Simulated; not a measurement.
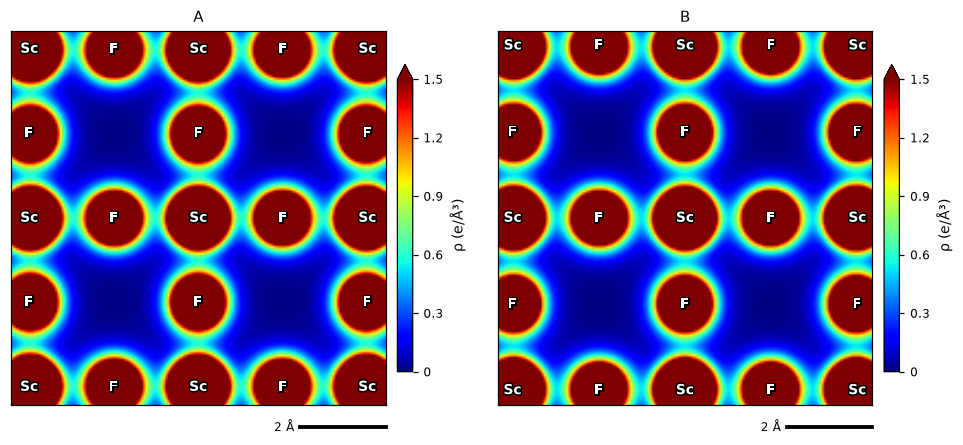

ScF3. The valence electron density of two cells that differ in size, on the (001) plane of each (indices in the axes of the calculation cell), at one length scale and on one colour scale; one has 15.7 and the other 16.6 Å³ an atom.

Space group Pm-3m.

The calculation used an electronic-structure code, DFT LDA, scalar-relativistic, plane waves, PAW.

Core electrons are frozen (PAW), and the valence fields are smoothed inside the atomic spheres.

The larger cell:

```cif
data_structure
_symmetry_space_group_name_H-M 'P 1'
_symmetry_Int_Tables_number 1
_cell_length_a 4.0510
_cell_length_b 4.0510
_cell_length_c 4.0510
_cell_angle_alpha 89.970
_cell_angle_beta 89.970
_cell_angle_gamma 89.970
_cell_volume 66.48
loop_
_atom_site_label
_atom_site_type_symbol
_atom_site_fract_x
_atom_site_fract_y
_atom_site_fract_z
_atom_site_occupancy
Sc1 Sc 0.00000 0.00000 0.00000 1
F1 F 0.50000 0.00026 0.99974 1
F2 F 0.99974 0.50000 0.00026 1
F3 F 0.00026 0.99974 0.50000 1
```

The smaller cell: a = 3.973 Å, b = 3.973 Å, c = 3.973 Å, α = 89.97°, β = 89.97°, γ = 89.97°.

Q: Which panel shows the smaller cell, and what does the compression change?

A: Panel A is the smaller cell, by 6 % in volume. From the larger cell to the smaller, the shortest Sc–F contact goes from 2.03 to 1.99 Å, and the density at its midpoint from 0.53 to 0.59 e/Å³; the pressure goes from −5 to 0.0 GPa; the Kohn–Sham gap goes from 6.1 eV to 6.4 eV.

Wall-clock times with 4 atoms in the input: LDA fixed-volume relaxation, 11 s; LDA single point, 44 s. They ran on one thread of Arm Neoverse V2. Launch command: `dft run input.yaml --threads 1 --pin off --max-ram 2560MiB --backend cpu --events-out ev --progress --plain --runs-dir out`. This isn't a like-for-like benchmark. The hosts were shared, so the times are rough. The program was a development build.
